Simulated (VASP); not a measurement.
**Energy of Si$_{2}$N$_{2}$O along an even scaling of the cell**

System: Si$_{2}$N$_{2}$O (Cmc2₁, 10 atoms in the cell).
Method: Kohn-Sham DFT of a periodic cell, PBE, VASP PAW PBE potentials, recommended, no spin polarisation (VASP 6.6.1).

The 7 runs differ only in the geometry, by an even scaling of the cell at fixed fractional positions. The structure derives from an entry of the Crystallography Open Database.

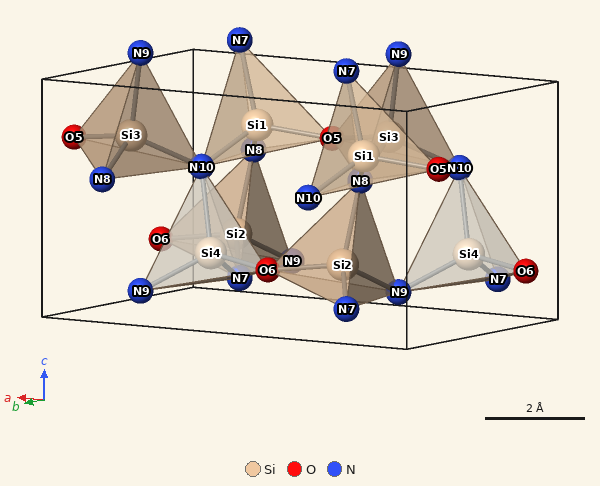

Figure 1. The structure of run 4 (polyhedral view of the cell 2 times as large as that of the calculation, set on its symmetry axes, seen at an oblique angle; polyhedra are completed across the faces of the cell; atoms are numbered from 1 in the order of the input).

**INCAR of run 4**
```
SYSTEM = Si2N2O
ALGO = Normal ; EDIFF = 1E-7
ENCUT = 520 ; GGA = PE
ISIF = 2 ; ISMEAR = -1
LASPH = .True. ; LCHARG = .False.
LREAL = .False. ; LWAVE = .False.
NBANDS = 35 ; NELM = 60
PREC = Accurate ; SIGMA = 0.05
```

**KPOINTS of run 4**
```
k-points
0
Gamma
  6 6 6
  0 0 0
```

**POSCAR of run 4**
```
Si2N2O
1.0
    4.4345000000     -2.7465000000      0.0000000000
    4.4345000000      2.7465000000      0.0000000000
    0.0000000000      0.0000000000      4.8490000000
Si O N
4 2 4
Direct
    0.0278000000      0.3338000000      0.2310000000
    0.9722000000      0.6662000000      0.7310000000
    0.6662000000      0.9722000000      0.2310000000
    0.3338000000      0.0278000000      0.7310000000
    0.7875000000      0.2125000000      0.2700000000
    0.2125000000      0.7875000000      0.7700000000
    0.0913000000      0.3441000000      0.8760000000
    0.9087000000      0.6559000000      0.3760000000
    0.6559000000      0.9087000000      0.8760000000
    0.3441000000      0.0913000000      0.3760000000
```

Command:
```bash
cat potpaw_PBE.64/Si/POTCAR potpaw_PBE.64/O/POTCAR potpaw_PBE.64/N/POTCAR > POTCAR
mpirun -np 1 vasp_std > vasp.out
```

Run 6 has the same physical settings and fractional positions; its lattice vectors (Å) are:
```
   4.492855   -2.782642    0.000000
   4.492855    2.782642    0.000000
   0.000000    0.000000    4.912810
```

**Results, with one run withheld**

| run | volume per atom (Å³) | free energy per atom, from the lowest run given (meV) | pressure (GPa) | gap on the mesh (eV) |
| --- | --- | --- | --- | --- |
| 1 | 11.103 | 67.75 | 22.21 | 5.62 |
| 2 | 11.339 | 39.17 | 16.33 | 5.49 |
| 3 | 11.575 | 18.86 | 11.01 | 5.35 |
| 4 | 11.812 | 6.03 | 6.18 | 5.21 |
| 5 | 12.048 | 0.00 | 1.80 | 5.05 |
| 6 | 12.284 | ? | ? | ? |
| 7 | 12.520 | 5.84 | −5.77 | 4.72 |

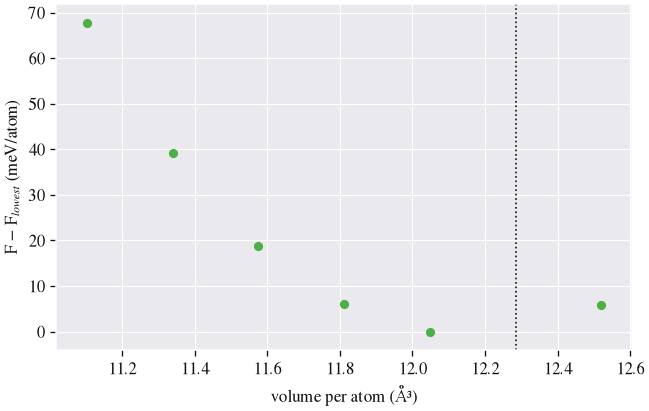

Figure 2. Free energy per atom of the runs given; the dotted line marks run 6.

Fit the runs given and predict run 6.

A cubic polynomial in V^(−2/3) (the Birch–Murnaghan form), fitted to the 6 runs given, misses them by at most 0.02 meV per atom. With x = V^(−2/3) − 0.19384 Å⁻², it reads F = 10.282 + 4629.3 x + 4.9018e+05 x² + 88444 x³ (meV per atom). At run 6 it gives 0.14 meV per atom, and the run itself gives 0.13. The slope of the fit gives a pressure −dF/dV of −2.04 GPa there, and the run prints −2.17 GPa. The two needn't agree exactly: the fit is approximate, and the printed stress carries an error of its own. The fit has its minimum at 12.160 Å³ per atom, where V d²F/dV² gives 205 GPa. Cell shape and fractional positions are held, so this is the stiffness under even scaling; the relaxed bulk modulus wasn't computed. The gap on the mesh goes, without turning, from 5.62 eV in run 1 to 4.72 eV in run 7; run 6 has 4.89 eV. These are gaps of this functional on this mesh, which can miss the band edges; they aren't the measured gap.

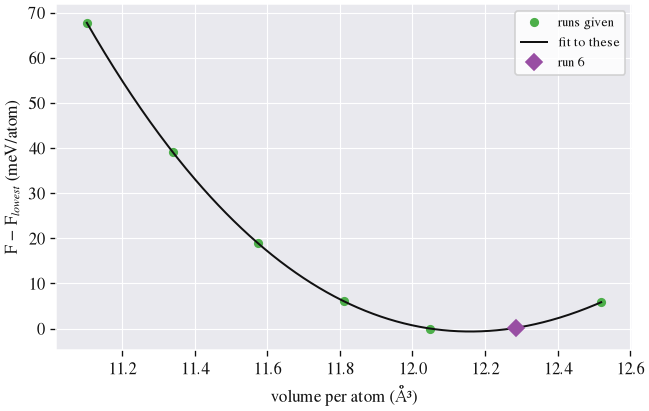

Figure 3. The fit and the withheld run.

**OSZICAR and lines of OUTCAR (run 6)**
```
N       E                     dE             d eps       ncg     rms          rms(c)
DAV:   1     0.234937981317E+03    0.23494E+03   -0.23756E+04  3640   0.125E+03
DAV:   2    -0.736081862365E+02   -0.30855E+03   -0.29636E+03  4758   0.278E+02
DAV:   3    -0.922620929490E+02   -0.18654E+02   -0.18547E+02  4704   0.711E+01
DAV:   4    -0.925295346609E+02   -0.26744E+00   -0.26693E+00  4624   0.946E+00
DAV:   5    -0.925350360813E+02   -0.55014E-02   -0.54978E-02  4567   0.131E+00    0.248E+01
DAV:   6    -0.810553291516E+02    0.11480E+02   -0.39751E+01  4413   0.300E+01    0.114E+01
DAV:   7    -0.810596104977E+02   -0.42813E-02   -0.20198E+00  4656   0.675E+00    0.501E+00
DAV:   8    -0.810394439575E+02    0.20167E-01   -0.95008E-02  4409   0.193E+00    0.201E+00
DAV:   9    -0.810448914686E+02   -0.54475E-02   -0.32565E-02  4136   0.113E+00    0.328E-01
DAV:  10    -0.810457481386E+02   -0.85667E-03   -0.22970E-03  4885   0.327E-01    0.175E-01
DAV:  11    -0.810465432167E+02   -0.79508E-03   -0.71661E-04  3984   0.157E-01    0.695E-02
DAV:  12    -0.810466741072E+02   -0.13089E-03   -0.17965E-04  4384   0.827E-02    0.113E-02
DAV:  13    -0.810466799911E+02   -0.58839E-05   -0.22158E-05  4512   0.348E-02    0.619E-03
DAV:  14    -0.810466831245E+02   -0.31335E-05   -0.61310E-06  4032   0.141E-02    0.381E-03
DAV:  15    -0.810466829793E+02    0.14529E-06   -0.14866E-06  4760   0.746E-03    0.230E-03
DAV:  16    -0.810466829966E+02   -0.17353E-07   -0.15939E-07  3240   0.269E-03
   1 F= -.81046683E+02 E0= -.81046683E+02  d E =-.930502E-10
[... from OUTCAR:]
  free energy    TOTEN  =       -81.04668300 eV
  energy without entropy =      -81.04668300  energy(sigma->0) =      -81.04668300
 E-fermi :   4.7299     XC(G=0):  -9.6325     alpha+bet :-11.8584
  free  energy   TOTEN  =       -81.0466829966 eV
  energy  without entropy=      -81.0466829965  energy(sigma->0) =      -81.04668300
```

Wall time of the runs with 10 atoms in the input: PBE equation of state (6 runs), 2.8 to 4 min each; PBE single point, 4.1 min. They ran on one MPI rank of Intel Xeon Platinum 8488C (Sapphire Rapids). Each time covers all that its run computed. The hosts were shared, so the times are rough.
